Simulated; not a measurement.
# Band-structure calculation of BiClO (part 1 of 2)

System: BiClO (P4/nmm, 6 atoms in the cell).
Method: DFT, HSE06, plane waves, PAW, no spin polarisation (unnamed code).

The structure derives from an entry of the Crystallography Open Database. The geometry comes from this level: r2scan-rvv10 (a point of a series of strains). It belongs to a series of runs on one base structure; here: hydrostatic strain -4.3%. Figures and captions count atoms from 1; the log counts them from 0 in places.

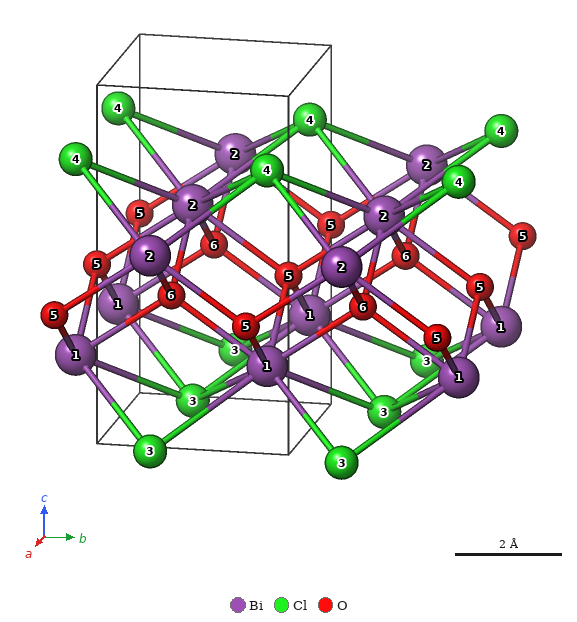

The structure (ball-and-stick view of the cell of the calculation, repeated 2 × 2 × 1, seen slightly off an axis; atoms are numbered from 1 in the order of the input). An atom can appear more than once, as a periodic image.

### The input
```yaml
crystal:
  lattice:
    - [3.7195557441, 0.0, 0.0]
    - [0.0, 3.7195557441, 0.0]
    - [0.0, 0.0, 7.0540585917]
  atoms:
    - { symbol: Bi, position: [0.5, 0.0, 0.3184473857] }
    - { symbol: Bi, position: [0.0, 0.5, 0.6815526143] }
    - { symbol: Cl, position: [0.0, 0.5, 0.1359177463] }
    - { symbol: Cl, position: [0.5, 0.0, 0.8640822537] }
    - { symbol: O, position: [0.0, 0.0, 0.5] }
    - { symbol: O, position: [0.5, 0.5, 0.5] }
kpoints:
  mp_grid: { grid: [4, 4, 2] }
  band_path:
    path:
      - [0.0, 0.0, 0.0]
      - [0.0, 0.5, 0.0]
      - [0.5, 0.5, 0.0]
      - [0.0, 0.0, 0.5]
      - [0.0, 0.5, 0.5]
      - [0.5, 0.5, 0.5]
      - [0.0, 0.369792, 0.497396]
    npoints: 1
hamiltonian:
  xc: hse06
scf:
  occupations: { method: fixed }
  n_extra_bands: 5
output:
  forces: true
  stress: true
  eigenvalues: true
```

Hardware: 4 threads of Arm Neoverse V1, 24 GiB of memory available, shared host.

Launched with:
```bash
dft run input.yaml --threads 4 --pin off --max-ram 4608MiB --backend cpu --events-out ev --progress --plain --runs-dir out
```

### Output
```
Warning: output.stress: scf.convergence.dr2_threshold = 1e-7 eV (the SCF's general default) is looser than the 6e-10 eV advised for a printed stress (1e-10 eV for each atom of the cell: 6). What an SCF threshold leaves in a stress goes as its square root, and in the free energy as the threshold itself, and one threshold admits the most on a small cell: of the crystals measured, under no hybrid functional and no lock of the moments, on runs that ended without the residual-converged pass, on stresses that held no estimate of that error, the worst erred by over 100 MPa in a component at 1e-7 eV an atom and by under 5 at 1e-10. Set scf.convergence.dr2_threshold to 6e-10 eV or tighter. The threshold is an SCF's pass mark: one that does not reach it within its budget of iterations ends unconverged, or closes short of it on a stop that the run arms, and scf.convergence.dr2_threshold's page says what that costs each kind of run
Warning: output.stress: scf.exx.energy_threshold = 1e-6 eV is looser than the 6e-8 eV advised for a stress under a hybrid functional (1e-8 eV for each atom of the cell: 6). Every SCF of the exchange loop can meet its threshold on dr2 while the loop round them stops early: no threshold on dr2 bounds what that leaves in the stress. Set scf.exx.energy_threshold to 6e-8 eV or tighter. The threshold is the loop's pass mark: a loop that does not reach it within its budget of cycles ends unconverged, and scf.exx.energy_threshold's page has the law
scf.n_extra_bands = 5 over 28 filled bands (N_el = 56.0): the run solves 33 bands
Engine: dft, aarch64-unknown-linux-gnu
Pseudopotentials: kind: paw
Pseudopotential: Bi, paw, valence charge 15, recommended cutoff 420 eV (normal), Bi.paw
Pseudopotential: Cl, paw, valence charge 7, recommended cutoff 420 eV (normal), Cl.paw
Pseudopotential: O, paw, valence charge 6, recommended cutoff 420 eV (normal), O.paw
Functional definition: HSE06
  parameter a = 0.25
  parameter omega = 0.11/bohr
  exchange = pbe_x - a*pbe_x_sr(omega) + a*exact_x_sr(omega)
  correlation = pbe_c
davidson cushion auto → on  (no smearing: the cushion is to keep the highest requested band from converging to the state above it; pin scf.eigensolver.cushion to override)
Crystal: 6 atoms, lattice volume = 97.594 Å³
Basis set: ecut = 420 eV, 1919 PW (Γ), exchange–correlation on 50×50×96 points (8 copies of the dense FFT grid, shifted against one another)
Bands: 33, of which v1, the nominal top of the filled ones, is band 28 counted from 1 (27 counted from 0)
Symmetry: 16 space group operations
Space group: P4/nmm (ITA 129), of the structure as read, at distance tolerance 4.6e-5 Å
k-points: 12 of 32
Non-local potential: Bi, projectors of the file, l = 0: 2, l = 1: 2, l = 2: 2, l = 3: 2
Non-local potential: Cl, projectors of the file, l = 0: 2, l = 1: 2, l = 2: 2
Non-local potential: O, projectors of the file, l = 0: 2, l = 1: 2, l = 2: 1
PAW form: soft (Blöchl's): semilocal exchange-correlation on the pseudo side does not see the compensation charge
PAW frozen core: Bi, regenerated for the run's functional, and the local potential with it (the file was generated under x = pbe(κ = 0.804, μ = 0.2195149727645171), c = pbe(β = 0.06672455060314922))
PAW frozen core: Cl, regenerated for the run's functional, and the local potential with it (the file was generated under x = pbe(κ = 0.804, μ = 0.2195149727645171), c = pbe(β = 0.06672455060314922))
PAW frozen core: O, regenerated for the run's functional, and the local potential with it (the file was generated under x = pbe(κ = 0.804, μ = 0.2195149727645171), c = pbe(β = 0.06672455060314922))
PAW one-centre angular grid: Bi, 590 points (default); XC on 64 Gauss nodes
PAW one-centre angular grid: Cl, 110 points (default); XC on 64 Gauss nodes
PAW one-centre angular grid: O, 110 points (default); XC on 96 Gauss nodes
Initial density: superposition of atomic densities (neutral atoms: chi_scale 0, normalization atom), corrected by the library's trained network
Initial wavefunctions: pseudopotential atomic-orbital guess
Functional: x = pbe(κ = 0.804, μ = 0.2195149727645171), c = pbe(β = 0.06672455060314922), warm-up for x = pbe(κ = 0.804, μ = 0.2195149727645171) + 0.25 (exact − pbe) at short range (hse, ω = 0.20786987370883472 Å⁻¹), c = pbe(β = 0.06672455060314922); HSE06 as pw.x's `hse` composes it (authors' and Libxc's form: `xc: wpbeh`)
SCF iter   1: F=—  HF=-28088.611283 eV  |F-HF|=—  |Δ(HF+E_count)|=         —  Δρ=1.94e-3  dr2=4.50e-3  ethr=1.77e-3  ⟨swp⟩=6.9  Hψ=1768  notcnv=0
preconditioner: auto → none  [insulator: Δε(μ)=2.996 eV  Ē_g=17.161 eV  n_scr=28 (ndim 8)  ℏωp=28.1 eV  f_vac=0.000]
SCF iter   2: F=—  HF=-28088.615111 eV  |F-HF|=—  |Δ(HF+E_count)|=   3.83e-3  Δρ=1.89e-3  dr2=6.93e-3  ethr=8.04e-6  ⟨swp⟩=5.6  Hψ=1448  notcnv=0  defer=4
SCF iter   3: F=-28088.613973 eV  HF=-28088.614092 eV  |F-HF|=1.19e-4  |Δ(HF+E_count)|=   1.02e-3  Δρ=7.77e-4  dr2=4.54e-4  ethr=8.04e-6  ⟨swp⟩=4.1  Hψ=996  notcnv=0  defer=2
SCF 1 stopped early in 3 iterations: F = -28088.613973 eV  dr2 = 4.54e-4
  greatest PAW one-centre occupation: 0.991 electrons in one spin orbital (limit 2), on the Bi atom at site 1 (counted from 0), in its partial waves of l = 2
Initial density: handed on by an earlier stage of this run
Initial wavefunctions: those handed on with the density
Functional: x = pbe(κ = 0.804, μ = 0.2195149727645171) + 0.25 (exact − pbe) at short range (hse, ω = 0.20786987370883472 Å⁻¹), c = pbe(β = 0.06672455060314922); HSE06 as pw.x's `hse` composes it (authors' and Libxc's form: `xc: wpbeh`)
Exchange kernel: α = 0.2500, screened, ω = 0.2079 Å⁻¹, Wigner–Seitz truncation, v(0) = 1023.9269 eV·Å³, q-mesh 4×4×2, nearest image of the exchange supercell L = 14.11 Å, pair-density grid 18×18×36, without the augmentation charges, whose exchange is taken in its separable form by FFT convolution over the k-point mesh (sized by the pseudopotential files, 25×25×48 at the most), smooth part of the exact exchange by density-matrix convolution
Frozen-core exchange: fock
SCF iter   1: F=—  HF=-28096.850935 eV  |F-HF|=—  |Δ(HF+E_count)|=         —  Δρ=7.50e-3  dr2=5.18e-2  ethr=8.11e-6  ⟨swp⟩=6.1  Hψ=1876  notcnv=0
preconditioner: auto → none  [insulator: Δε(μ)=3.958 eV  Ē_g=19.299 eV  n_scr=28 (ndim 8)  ℏωp=28.1 eV  f_vac=0.000]
SCF iter   2: F=—  HF=-28096.839354 eV  |F-HF|=—  |Δ(HF+E_count)|=   1.16e-2  Δρ=5.36e-3  dr2=2.30e-2  ethr=8.11e-6  ⟨swp⟩=4.0  Hψ=1277  notcnv=0
SCF iter   3: F=—  HF=-28096.836635 eV  |F-HF|=—  |Δ(HF+E_count)|=   2.72e-3  Δρ=2.36e-3  dr2=1.22e-2  ethr=8.11e-6  ⟨swp⟩=4.2  Hψ=1329  notcnv=0
SCF iter   4: F=—  HF=-28096.852643 eV  |F-HF|=—  |Δ(HF+E_count)|=   1.60e-2  Δρ=1.30e-3  dr2=1.71e-3  ethr=8.11e-6  ⟨swp⟩=4.0  Hψ=1276  notcnv=0
iter 5 solved again at ethr=2.74e-8 eV; its pass at ethr=2.59e-6 eV (dr2=1.53e-5 eV) is discarded
SCF iter   5: F=—  HF=-28096.852215 eV  |F-HF|=—  |Δ(HF+E_count)|=   4.28e-4  Δρ=2.04e-4  dr2=9.56e-5  ethr=2.74e-8  ⟨swp⟩=4.0  Hψ=2250  notcnv=0
SCF iter   6: F=—  HF=-28096.852820 eV  |F-HF|=—  |Δ(HF+E_count)|=   6.05e-4  Δρ=3.94e-4  dr2=2.60e-4  ethr=2.74e-8  ⟨swp⟩=5.0  Hψ=1658  notcnv=0
SCF iter   7: F=-28096.852762 eV  HF=-28096.852764 eV  |F-HF|=1.66e-6  |Δ(HF+E_count)|=   5.57e-5  Δρ=3.06e-5  dr2=5.16e-6  ethr=2.74e-8  ⟨swp⟩=4.9  Hψ=1492  notcnv=0
SCF 2 stopped early in 7 iterations: F = -28096.852762 eV  dr2 = 5.16e-6
  Residual-converged pass: ⟨swp⟩=4.0  Hψ=1251  notcnv=0  max |occ|·‖R‖ = 6.5e-6 eV (tolerance 6.7e-6 eV)  dr2=5.18e-6  dr2_onsite=6.55e-8  max |Δocc| = 0.0e0
hybrid outer 1: dexx = +2.025e-2 eV, tail = 6.53e-5 eV
Exchange kernel: α = 0.2500, screened, ω = 0.2079 Å⁻¹, Wigner–Seitz truncation, v(0) = 1023.9269 eV·Å³, q-mesh 4×4×2, nearest image of the exchange supercell L = 14.11 Å, pair-density grid 18×18×36, without the augmentation charges, whose exchange is taken in its separable form by FFT convolution over the k-point mesh (sized by the pseudopotential files, 25×25×48 at the most), smooth part of the exact exchange by density-matrix convolution
Frozen-core exchange: fock
SCF iter   1: F=—  HF=-28096.852083 eV  |F-HF|=—  |Δ(HF+E_count)|=         —  Δρ=7.42e-5  dr2=6.90e-6  ethr=5.83e-7  ⟨swp⟩=2.5  Hψ=885  notcnv=0
preconditioner: auto → none  [insulator: Δε(μ)=3.973 eV  Ē_g=19.312 eV  n_scr=28 (ndim 8)  ℏωp=28.1 eV  f_vac=0.000]
SCF iter   2: F=—  HF=-28096.852082 eV  |F-HF|=—  |Δ(HF+E_count)|=   8.98e-8  Δρ=1.89e-5  dr2=2.79e-7  ethr=1.14e-8  ⟨swp⟩=4.0  Hψ=1257  notcnv=0
SCF iter   3: F=—  HF=-28096.852084 eV  |F-HF|=—  |Δ(HF+E_count)|=   1.19e-6  Δρ=1.17e-5  dr2=1.52e-7  ethr=2.63e-10  ⟨swp⟩=4.7  Hψ=1424  notcnv=0
SCF iter   4: F=—  HF=-28096.852084 eV  |F-HF|=—  |Δ(HF+E_count)|=   3.54e-8  Δρ=1.71e-6  dr2=3.52e-9  ethr=2.62e-10  ⟨swp⟩=3.1  Hψ=972  notcnv=0
SCF iter   5: F=—  HF=-28096.852084 eV  |F-HF|=—  |Δ(HF+E_count)|=   1.90e-8  Δρ=1.59e-6  dr2=2.63e-9  ethr=2.21e-12  ⟨swp⟩=5.4  Hψ=1596  notcnv=0
SCF iter   6: F=-28096.852084 eV  HF=-28096.852084 eV  |F-HF|=0.00e0  |Δ(HF+E_count)|=  6.80e-10  Δρ=1.28e-7  dr2=5.94e-11  ethr=2.21e-12  ⟨swp⟩=3.2  Hψ=1082  notcnv=0
SCF 3 converged in 6 iterations: F = -28096.852084 eV  dr2 = 5.94e-11
  Residual-converged pass: ⟨swp⟩=3.0  Hψ=869  notcnv=0  max |occ|·‖R‖ = 7.7e-7 eV (tolerance 7.7e-7 eV)  dr2=5.95e-11  dr2_onsite=1.43e-12  max |Δocc| = 0.0e0
```

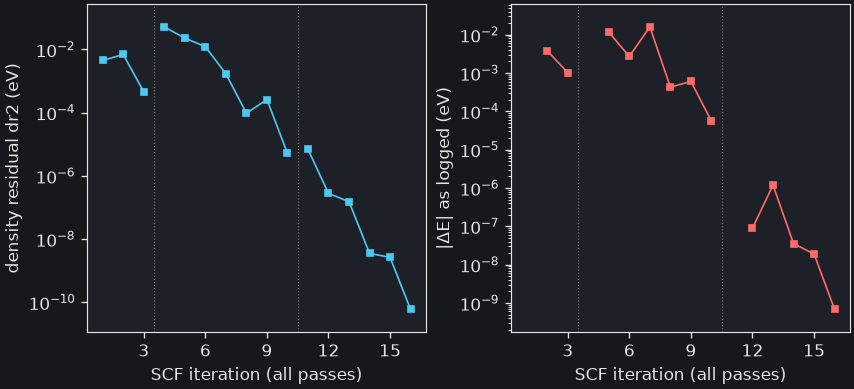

Convergence of the self-consistent field: density residual dr2 and size of the energy change against the SCF iteration. The run starts with a semilocal functional; after that each stretch between dotted lines is one SCF of the hybrid functional between two exact rebuilds of the exchange operator by the outer loop. Early passes are stopped at a loose threshold. The passes take 3, 7 and 6 iterations.

```
hybrid outer 2: dexx = +1.157e-6 eV, tail = 1.48e-8 eV, Δε = 2.62e-3 eV (about 4.98e-5 eV left of the loop's levels), ΔF = 3.20e-3 eV/Å (tail 4.47e-4)
the search or the solves at the SCF's close seem to have found levels that the self-consistency loop had missed (the run counts 1). By its estimate they hold under 1e-12 electrons; where the run keeps them, the occupations were computed again with them
NSCF: frozen V_eff on 7 k-points
hybrid SCF converged: 2 outer / 13 inner (+3 warm-up), last move |dexx| = 1.16e-6 eV, tail = 1.48e-8 eV
Stability not checked: this state was not tested for a lower state beside it, because the functional holds exact exchange (a hybrid, or Hartree-Fock), whose exchange loop this test does not read (fock_operator; see scf.lower_state_search)
Free energy (F): -28096.852083 eV
Frozen-core exchange: fock
Harris-Foulkes:  -28096.852083 eV  (|F-HF|=0.00e0)
Internal energy: -28096.852083 eV  (E = F + TS)
E sigma→0 (E₀):  -28096.852083 eV
Fermi energy:    9.440815 eV
```

Run time: the HSE06 single point behind this (6 atoms in its input) took 33 s on 4 threads of Arm Neoverse V1. The machine was shared, and the unnamed code was a development build.
